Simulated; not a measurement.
# Run report: Hf16HO32 (charge +1), single-point calculation (part 1 of 2)

Hf16HO32 (defect cell, 49 atoms in the cell, total charge +1), computed with DFT PBE, scalar-relativistic, plane waves, PAW, spin-polarised.

The structure derives from a Materials Project entry.

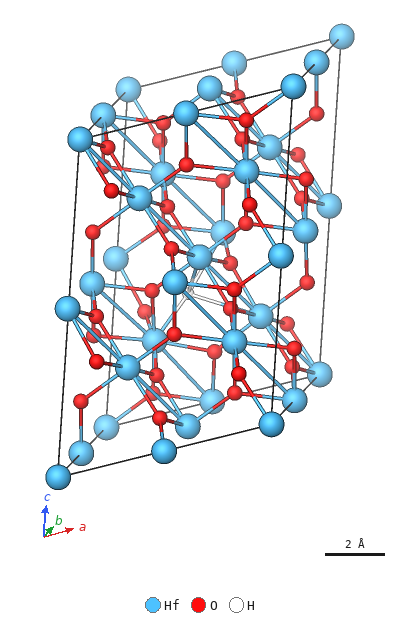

Figure 1. The structure (ball-and-stick view of the cell of the calculation, seen slightly off an axis). An atom can appear more than once, as a periodic image.

**Summary**

```tsv
quantity	value
outcome	converged
electrons treated	608
free energy	−269811.6406 eV
Fermi energy	13.075 eV
gap on the k-point mesh	0.59 eV
net moment of the cell	0.00 μB
integrated absolute moment	0.00 μB
largest force (length of the vector)	3.096 eV/Å
hardware	4 threads of Arm Neoverse N1, 98 GiB of memory available, shared host
wall time	5.6 min (CPU time 22 min)
peak memory	4.1 GiB
```

The program warns: starting moments were lost or changed. The cell is charged and computed with a neutralising background, so its energy and pressure depend on the cell and aren't those of a real crystal. Spin–orbit coupling is left out, which matters for Hf.

**The input**
```yaml
crystal:
  lattice:
    - [-4.813533, -4.813533, 3.205415]
    - [-4.813533, 4.813533, 3.205415]
    - [-9.627066, 0.0, -6.410831]
  atoms:
    - { symbol: Hf, position: [0.003616613, -0.0035321492, 0.0006519821] }
    - { symbol: Hf, position: [0.2504781301, 0.2482470683, 0.7504312383] }
    - { symbol: Hf, position: [0.4974317275, 0.5003891856, -0.0002788774] }
    - { symbol: Hf, position: [0.5027838942, 0.4925037287, 0.5007395532] }
    - { symbol: Hf, position: [0.7582087459, 0.7430295147, 0.248660857] }
    - { symbol: Hf, position: [0.7478151195, 0.748100563, 0.7494961935] }
    - { symbol: Hf, position: [-0.0050732166, 0.0019117012, 0.5001460635] }
    - { symbol: Hf, position: [0.2455546904, 0.2550841373, 0.2494245417] }
    - { symbol: Hf, position: [0.7525940547, 0.2468636658, 0.7520140609] }
    - { symbol: Hf, position: [-0.0025349649, 0.4994864576, 0.5000991043] }
    - { symbol: Hf, position: [0.2483172453, 0.7481267985, 0.7485916476] }
    - { symbol: Hf, position: [0.2587160589, 0.7502855052, 0.2537983533], spin: 0.2 }
    - { symbol: Hf, position: [0.4993005552, -0.0001803598, -0.000517808] }
    - { symbol: Hf, position: [0.4989387871, -0.001896552, 0.4998529303] }
    - { symbol: Hf, position: [0.74769328, 0.2466641596, 0.2482567649] }
    - { symbol: Hf, position: [-0.0012375192, 0.4980239365, -0.0014673209] }
    - { symbol: O, position: [0.6722867203, 0.4770559949, 0.825815023] }
    - { symbol: O, position: [0.9202454215, 0.7291268743, 0.5741601168] }
    - { symbol: O, position: [0.1729223102, 0.9767691831, 0.8250109472] }
    - { symbol: O, position: [0.1532945338, 0.9869395152, 0.3207124474], spin: 0.09 }
    - { symbol: O, position: [0.4199912736, 0.2283443197, 0.0762600066] }
    - { symbol: O, position: [0.4238253889, 0.2235403938, 0.5772061104] }
    - { symbol: O, position: [0.6700140847, 0.4764920785, 0.3244746414] }
    - { symbol: O, position: [0.9280846098, 0.7256934971, 0.0747701815] }
    - { symbol: O, position: [0.7726482757, 0.074505013, 0.9254358914] }
    - { symbol: O, position: [0.0220269144, 0.3267093698, 0.674541566] }
    - { symbol: O, position: [0.270501554, 0.5748890132, 0.9222083392] }
    - { symbol: O, position: [0.2710833939, 0.5630581452, 0.4275581806], spin: 0.2 }
    - { symbol: O, position: [0.5326739069, 0.8217068653, 0.1674974183], spin: 0.2 }
    - { symbol: O, position: [0.5189898971, 0.8253343533, 0.6739361808] }
    - { symbol: O, position: [0.7663493214, 0.081183265, 0.4247126737] }
    - { symbol: O, position: [0.016983716, 0.3296599614, 0.1739455977] }
    - { symbol: O, position: [0.4803066842, 0.1722714964, 0.824995537] }
    - { symbol: O, position: [0.7293873329, 0.4148592938, 0.5768088344] }
    - { symbol: O, position: [0.9775788397, 0.6706122313, 0.8245942434] }
    - { symbol: O, position: [0.9851479041, 0.6681222509, 0.3239211919] }
    - { symbol: O, position: [0.2306441575, 0.9199560768, 0.0774849131] }
    - { symbol: O, position: [0.2282596181, 0.9189279746, 0.5724734689] }
    - { symbol: O, position: [0.4758924461, 0.1663221669, 0.3248590669] }
    - { symbol: O, position: [0.7279415926, 0.4207143912, 0.0742411489] }
    - { symbol: O, position: [0.8265763259, 0.0187505308, 0.6751237938] }
    - { symbol: O, position: [0.0763762015, 0.2696308523, 0.4251508317] }
    - { symbol: O, position: [0.3282401775, 0.5190610633, 0.6730719083] }
    - { symbol: O, position: [0.3280758566, 0.5218199291, 0.1740454575] }
    - { symbol: O, position: [0.5750487178, 0.7709527198, 0.9223450786] }
    - { symbol: O, position: [0.5934073209, 0.7625785947, 0.4282426854], spin: 0.1 }
    - { symbol: O, position: [0.8279725894, 0.0171600302, 0.174599824] }
    - { symbol: O, position: [0.0791254209, 0.26792923, 0.9247430559] }
    - { symbol: H, position: [0.3859516723, 0.8366226802, 0.3600267412], spin: 0.44 }
magnetization:
  spin_polarized: true
total_charge: 1
basis:
  ecutwfc: 420
  fft_grid_basis: typed
kpoints:
  mp_grid: { grid: [2, 2, 1] }
hamiltonian:
  xc: pbe
  pseudopotentials: { kind: paw }
scf:
  occupations: { method: gaussian, width: 0.05 }
output:
  forces: true
  stress: false
  eigenvalues: true
  bader: true
  write_density: true
  volumetric_format: npy
  populations: true
```

Launch command:
```bash
dft run input.yaml --threads 4 --pin off --max-ram 10240MiB --backend cpu --events-out ev --progress --plain --runs-dir out
```

**What the program printed**
```
Engine: dft, aarch64-unknown-linux-gnu
Pseudopotentials: kind: paw
Pseudopotential: Hf, paw, valence charge 26, recommended cutoff 420 eV (normal), Hf.paw
Pseudopotential: O, paw, valence charge 6, recommended cutoff 420 eV (normal), O.paw
Pseudopotential: H, paw, valence charge 1, recommended cutoff 420 eV (normal), H.paw
Functional definition: PBE
  parameter kappa = 0.804
  parameter beta = 0.06672455060314922
  exchange = pbe_x(kappa = kappa, mu = beta*pi^2/3)
  correlation = pbe_c(beta = beta)
Crystal: 49 atoms, lattice volume = 594.158 Å³
Basis set: ecut = 420 eV, 11539 PW (Γ), exchange–correlation on 108×108×160 points (8 copies of the dense FFT grid, shifted against one another)
Bands: 366, of which v1, the nominal top of the filled ones, is band 304 counted from 1 (303 counted from 0)
Symmetry: 1 space group operations
Space group: P1 (ITA 1), of the structure as read, at distance tolerance 8.4e-5 Å
Magnetic group: BNS 1.1 (UNI 1), of the structure as read, at distance tolerance 8.4e-5 Å
k-points: 4
Non-local potential: Hf, projectors of the file, l = 0: 3, l = 1: 2, l = 2: 2, l = 3: 3
Non-local potential: O, projectors of the file, l = 0: 2, l = 1: 2, l = 2: 1
Non-local potential: H, projectors of the file, l = 0: 2, l = 1: 1
PAW form: soft (Blöchl's): semilocal exchange-correlation on the pseudo side does not see the compensation charge
PAW one-centre angular grid: Hf, 590 points (default); XC on 64 Gauss nodes
PAW one-centre angular grid: O, 110 points (default); XC on 64 Gauss nodes
PAW one-centre angular grid: H, 110 points (default); XC on 64 Gauss nodes
Initial density: superposition of atomic densities (chi_scale 0.1, normalization cell, long waves kept (reshape's long-wave potential 0.05 eV rms))
Starting moments: Σ|m| = 1.23 μB on 6 of 49 sites
Initial wavefunctions: pseudopotential atomic-orbital guess
Functional: x = pbe(κ = 0.804, μ = 0.2195149727645171), c = pbe(β = 0.06672455060314922)
SCF iter   1: F=—  HF=-269821.633347 eV  |F-HF|=—  |Δ(HF+E_count)|=         —  Δρ=4.64e-2 (↑4.64e-2 ↓4.39e-2)  dr2=4.73e1  dr2_m=1.42e-1  M=0.000 μB ∫|m|=0.313 μB  β_m=0.30  ethr=3.10e-3  ⟨swp⟩=5.0  Hψ=8626  notcnv=0  defer=100
Mixer restart at iter 1: flushing history
preconditioner: auto → Resta (q_TF=auto, 2.739 Å⁻¹)  ε∞=4.8  [insulator: Δε(μ)=1.287 eV  Ē_g=18.834 eV  σ=0.050 eV  W_gap=1.00  n_scr=206 (ndim 8)  ℏωp=36.6 eV  f_vac=0.003  D(μ)=0.00/eV (n_scr^D=0)  ε∞_Penn≈4.8]
spin=Collinear: Resta preconditioning applied to the charge; magnetization (m = ρ↑ − ρ↓) channel mixes plain (no charge-response kernel on spin).
SCF iter   2: F=—  HF=-269811.940047 eV  |F-HF|=—  |Δ(HF+E_count)|=    9.69e0  Δρ=2.92e-2 (↑2.92e-2 ↓2.85e-2)  dr2=1.99e1  dr2_m=7.72e-2  M=0.000 μB ∫|m|=0.269 μB  β_m=0.51  ethr=3.10e-3  ⟨swp⟩=2.9  Hψ=5745  notcnv=0  defer=430
SCF iter   3: F=—  HF=-269810.720451 eV  |F-HF|=—  |Δ(HF+E_count)|=    1.22e0  Δρ=1.16e-2 (↑1.15e-2 ↓1.16e-2)  dr2=3.39e0  dr2_m=9.47e-3  M=0.000 μB ∫|m|=0.154 μB  β_m=0.56  ethr=3.10e-3  ⟨swp⟩=2.0  Hψ=3934  notcnv=0  defer=430
SCF iter   4: F=—  HF=-269811.500606 eV  |F-HF|=—  |Δ(HF+E_count)|=   7.80e-1  Δρ=4.69e-3 (↑4.69e-3 ↓4.52e-3)  dr2=4.01e-1  dr2_m=1.66e-3  M=0.000 μB ∫|m|=0.071 μB  β_m=0.66  ethr=5.57e-4  ⟨swp⟩=3.0  Hψ=5876  notcnv=0  defer=436
SCF iter   5: F=—  HF=-269811.609255 eV  |F-HF|=—  |Δ(HF+E_count)|=   1.09e-1  Δρ=1.92e-3 (↑1.92e-3 ↓1.88e-3)  dr2=8.33e-2  dr2_m=4.93e-4  M=0.000 μB ∫|m|=0.042 μB  β_m=0.80  ethr=6.59e-5  ⟨swp⟩=2.0  Hψ=4596  notcnv=0  defer=436
SCF iter   6: F=—  HF=-269811.636327 eV  |F-HF|=—  |Δ(HF+E_count)|=   2.71e-2  Δρ=4.95e-4 (↑4.78e-4 ↓4.95e-4)  dr2=5.32e-3  dr2_m=4.33e-5  M=0.000 μB ∫|m|=0.015 μB  β_m=0.82  ethr=1.37e-5  ⟨swp⟩=2.0  Hψ=5307  notcnv=0  defer=436
SCF iter   7: F=—  HF=-269811.639454 eV  |F-HF|=—  |Δ(HF+E_count)|=   3.13e-3  Δρ=3.71e-4 (↑3.52e-4 ↓3.71e-4)  dr2=2.72e-3  dr2_m=1.71e-5  M=0.000 μB ∫|m|=0.009 μB  β_m=0.80  ethr=8.74e-7  ⟨swp⟩=2.0  Hψ=5352  notcnv=0  defer=436
SCF iter   8: F=—  HF=-269811.640320 eV  |F-HF|=—  |Δ(HF+E_count)|=   8.66e-4  Δρ=1.40e-4 (↑1.25e-4 ↓1.40e-4)  dr2=3.40e-4  dr2_m=4.24e-6  M=0.000 μB ∫|m|=0.004 μB  β_m=0.80  ethr=4.47e-7  ⟨swp⟩=2.0  Hψ=5360  notcnv=0  defer=436
SCF iter   9: F=—  HF=-269811.640600 eV  |F-HF|=—  |Δ(HF+E_count)|=   2.79e-4  Δρ=5.30e-5 (↑5.29e-5 ↓5.30e-5)  dr2=5.70e-5  dr2_m=5.28e-7  M=0.000 μB ∫|m|=0.001 μB  β_m=0.75  ethr=5.59e-8  ⟨swp⟩=2.5  Hψ=5364  notcnv=0  defer=436
SCF iter  10: F=—  HF=-269811.640607 eV  |F-HF|=—  |Δ(HF+E_count)|=   7.51e-6  Δρ=3.10e-5 (↑3.10e-5 ↓2.82e-5)  dr2=1.46e-5  dr2_m=1.23e-7  M=0.000 μB ∫|m|=0.001 μB  β_m=0.73  ethr=9.38e-9  ⟨swp⟩=3.0  Hψ=5406  notcnv=0  defer=436
SCF iter  11: F=—  HF=-269811.640614 eV  |F-HF|=—  |Δ(HF+E_count)|=   6.44e-6  Δρ=9.85e-6 (↑9.85e-6 ↓9.74e-6)  dr2=2.26e-6  dr2_m=3.32e-8  M=0.000 μB ∫|m|=0.000 μB  β_m=0.79  ethr=2.40e-9  ⟨swp⟩=2.0  Hψ=5360  notcnv=0  defer=436
SCF iter  12: F=—  HF=-269811.640615 eV  |F-HF|=—  |Δ(HF+E_count)|=   1.72e-6  Δρ=5.10e-6 (↑5.10e-6 ↓5.00e-6)  dr2=5.37e-7  dr2_m=2.54e-9  M=0.000 μB ∫|m|=0.000 μB  β_m=0.73  ethr=3.71e-10  ⟨swp⟩=2.0  Hψ=5360  notcnv=0  defer=436
SCF iter  13: F=—  HF=-269811.640616 eV  |F-HF|=—  |Δ(HF+E_count)|=   1.97e-7  Δρ=2.02e-6 (↑2.02e-6 ↓1.86e-6)  dr2=7.54e-8  dr2_m=4.38e-10  M=0.000 μB ∫|m|=0.000 μB  β_m=0.74  ethr=8.83e-11  ⟨swp⟩=2.0  Hψ=4844  notcnv=0  defer=436
SCF iter  14: F=-269811.640616 eV  HF=-269811.640616 eV  |F-HF|=7.16e-9  |Δ(HF+E_count)|=   3.60e-8  Δρ=1.07e-6 (↑1.07e-6 ↓1.07e-6)  dr2=2.52e-8  dr2_m=7.69e-11  M=0.000 μB ∫|m|=0.000 μB  ethr=1.24e-11  ⟨swp⟩=10.5  Hψ=13503  notcnv=0
SCF 1 converged in 14 iterations: F = -269811.640616 eV  dr2 = 2.52e-8
  greatest PAW one-centre occupation: 0.999 electrons in one spin orbital (limit 2), on the Hf atom at site 15 (counted from 0), in its partial waves of l = 0
```

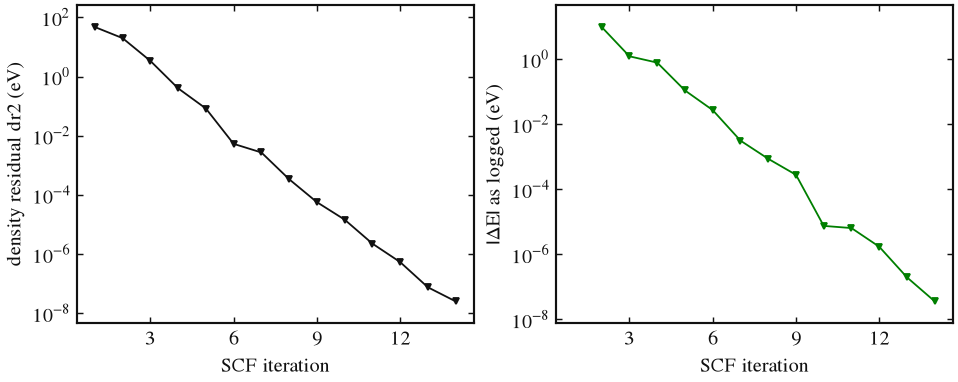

Figure 2. Convergence of the self-consistent field: density residual dr2 and size of the energy change against the SCF iteration. The residual falls at every step.

```
WARN: the starting moments were not kept: the SCF closed with an absolute magnetisation of 2.0e-5 μB, where they sum to 1.23 μB in size (6 sites). That is at most 0.1 of that sum. Measured as dr2_m measures the in/out step, that magnetisation stands 9.2e-11 eV from none, at or under the dr2_threshold of 1.0e-7 eV: it is no larger than a step whose dr2_m would equal this threshold. The system may hold no moment; this SCF shows only that its start led to no more than that. To try another start: raise the starting moments (crystal.atoms[].spin, magnetization.per_species, magnetization.initial_magnetization, or on a non-collinear deck that types none of these the spinor_matrix: blocks that start its atoms; where the total moment is fixed, keep their sum and leave initial_magnetization as it is; typed ones take the place of any that the run laid by itself, positive ones on a crystal's lanthanoids without a Hubbard term where scf.initial_density.shell_occupations: [] is typed) or, if the notice of its spin-set hold's release reads "site moments contracting" or "site moments show no strong build", lengthen the hold (scf.mixing.spin_hold: { on: { confirm: 4 } }). Each may lead to a state that holds a moment. A second SCF, from the converged charge density, with the starting moments and any scf.initial_density.shell_occupations laid on it anew, would have followed, and was not run: the deck does not ask for one (magnetization.retry_lost_moments is false, the default). To let it run, set magnetization.retry_lost_moments: true and run the deck again, where that key's refused combinations let it; where memory then withholds it, that run's warning says so.
SCF converged after 14 iterations
Magnetization: 0.0000 μB (304.0000 up, 304.0000 down)
Absolute magnetization: 0.0000 μB (∫|ρ↑−ρ↓|, with the PAW one-centre terms)
Spin contamination: 0.0000 ħ² per cell (⟨S²⟩ above its minimum at these occupations)
Per-site moments (μB) at R_I (Å): [(1.3580933529383407e-8, 0.8532622546686843), (1.174951806531168e-8, 0.8546344394097382), (1.0506127842709634e-8, 0.8549359923037697), (4.195153427951494e-8, 0.8499382565414192), (4.312630162183318e-8, 0.8485904426834866), (1.3101698426966226e-8, 0.8547383061115281), (5.8619604512658014e-8, 0.8537015958630467), (5.603619102879754e-8, 0.852194244336768), (1.4519585475895216e-8, 0.8538253953495547), (3.688002807781354e-8, 0.8521007200128766), (1.2174394279729584e-8, 0.8553804795264849), (1.8796247171208825e-7, 0.8498070385673477), (2.7155759307205133e-8, 0.8512953633331433), (1.6362135938411664e-8, 0.8502890400603885), (1.764900950793169e-8, 0.8514944879768509), (1.9138124598924453e-8, 0.8535229508957384), (-4.367060906339734e-8, 0.8538253953495547), (-5.0348019604366165e-8, 0.8528700660491761), (-4.92340881461863e-8, 0.8566296509117183), (-2.621039307728094e-6, 0.8248802135110899), (-7.997044346895479e-8, 0.8573495313466767), (-2.0393568981163977e-7, 0.8502890400603885), (-1.3276768940810274e-8, 0.857793932319866), (-3.179297818167794e-7, 0.8521167985939417), (-7.47117864957558e-8, 0.8548439782347863), (-3.524372186450649e-8, 0.8546344394097382), (-6.939863443874309e-8, 0.8549359923037697), (-3.674834678970148e-7, 0.8521007200128766), (-4.961429152632746e-7, 0.8512953633331433), (-8.357384931156778e-8, 0.8547383061115281), (-3.989331350584814e-7, 0.8537444012344974), (-3.8240035387502457e-7, 0.8537967857546634), (-9.848761044303894e-8, 0.8547785597130497), (-3.778953602478043e-7, 0.8499382565414192), (-1.467778687343521e-7, 0.8560940116704443), (-2.9986979599578744e-7, 0.8485904426834866), (-7.40540323268319e-8, 0.8532622546686843), (1.7398584394369044e-7, 0.8588598758454973), (2.1740345387877596e-7, 0.8592257517689338), (-3.595773091468157e-8, 0.8566609609288905), (-1.1206371777777514e-7, 0.8544652105069939), (-2.5235206198509537e-7, 0.8537015958630467), (-8.603566790558009e-8, 0.8553804795264849), (2.818104647875294e-8, 0.852194244336768), (-1.7719935139963687e-7, 0.8552353102628415), (-2.110347618964079e-6, 0.7742794498868028), (-1.9126708243546728e-8, 0.8514944879768509), (-1.236852931487937e-8, 0.8535229508957384), (6.061058995595142e-6, 0.7742794498868028)]
Free energy (F): -269811.640616 eV
Harris-Foulkes:  -269811.640616 eV  (|F-HF|=7.16e-9)
Internal energy: -269811.640616 eV  (E = F + TS)
E sigma→0 (E₀):  -269811.640616 eV
Fermi energy:    13.075149 eV
--- Per-component energies (eV) ---
  E_band       = -795.703958
  E_kinetic    = 12358.372705
  E_local      = -103348.967647  (includes V_loc(G=0)·N_el)
  E_nonlocal   = -18343.466749
  E_hartree    = 47088.567770
  E_xc         = -7162.760489
  E_vxc        = -7272.660584  (∫ρ·V_xc dr)
  E_paw        = -115905.473351  (= ΣΔE_a)
  E_vpaw       = 21633.806111  (= ΣTr[D̂ρ^β])
  E_aug_tail   = 0.079305  (compensation charges beyond the density's cutoff)
  E_ewald      = -84497.992159
  E_smearing   = -0.000000  (= −TS)
  E_closure    = -0.000000  (closes the sum)
  E_deformation_potential = 21.804193  (in the stress; not in F)
  Σ components = -269811.640616   (vs F -269811.640616, Δ=0.00e0)
--- Forces (eV/Å), atoms counted from 1 ---
  atom   1  Hf     0.25848315     0.19183124     0.41123914
  atom   2  Hf    -0.12711163     0.05278745    -0.33840025
  atom   3  Hf     0.27306803    -0.13131778     0.39902909
  atom   4  Hf    -0.15422766    -1.01554520    -1.18264273
  atom   5  Hf     0.21539863    -0.93119264     1.11715457
  atom   6  Hf    -0.15024261    -0.08872837    -0.24555845
  atom   7  Hf    -0.70134292     0.61160534    -1.24614189
  atom   8  Hf    -0.26259732     0.56187356     1.06634743
  atom   9  Hf    -0.24089829    -0.01967368    -0.24620752
  atom  10  Hf    -0.01758984     0.14207785    -1.03667587
  atom  11  Hf    -0.22529846    -0.00223324    -0.41892828
  atom  12  Hf     3.08810632    -0.04560107     0.21738871
  atom  13  Hf     0.45250434     0.33241324     1.08561972
  atom  14  Hf    -1.18765320     0.67276068    -0.31701580
  atom  15  Hf     0.19429983     0.07734203     0.42335407
  atom  16  Hf     0.30903508    -0.06919295     0.31200973
  atom  17  O      0.00197689     0.03441232    -0.00416096
  atom  18  O      0.17753106    -0.11051685     0.30407059
  atom  19  O     -0.00303273     0.00069547     0.00342037
  atom  20  O     -0.13856615    -2.01464331     0.04832513
  atom  21  O     -0.04451566    -0.03858159    -0.30859617
  atom  22  O      0.14158861    -0.00317906     0.37050361
  atom  23  O     -0.17982796     0.27971195    -0.00067622
  atom  24  O     -0.19707063     0.21717731    -0.38490210
  atom  25  O      0.01409722     0.01193140    -0.15635364
  atom  26  O      0.13877071     0.08578988     0.25794810
  atom  27  O     -0.03320020     0.01407569    -0.01694539
  atom  28  O     -0.49410335     0.40283292     1.24646502
  atom  29  O     -0.66104806     0.34240733    -1.38894827
  atom  30  O      0.20729511     0.06756685     0.27477501
  atom  31  O      0.03072601    -0.24719818     0.05928594
  atom  32  O     -0.20707861    -0.29740868    -0.31354245
  atom  33  O     -0.08323392    -0.08116260    -0.14455044
  atom  34  O      0.16282312     0.27534090     0.41972916
  atom  35  O     -0.00325913     0.00161669     0.01188480
  atom  36  O     -0.13937974     0.07356464     0.18023996
  atom  37  O     -0.38675377    -0.29093360    -0.46952285
  atom  38  O      0.30295091    -0.08187749     0.41670866
  atom  39  O      0.21878504    -0.08470327    -0.25923369
  atom  40  O     -0.09942873    -0.00117208    -0.18063707
  atom  41  O      0.16015119    -0.12570529     0.30843959
  atom  42  O      0.05197895    -0.10103341     0.12113952
  atom  43  O      0.16170571    -0.06923213     0.31894532
  atom  44  O     -0.35910536     0.27653482    -0.29257042
  atom  45  O     -0.20752256     0.08832242    -0.13076926
  atom  46  O      1.15140300     1.39065115     0.06104163
  atom  47  O     -0.03171954    -0.01595735    -0.31573844
```
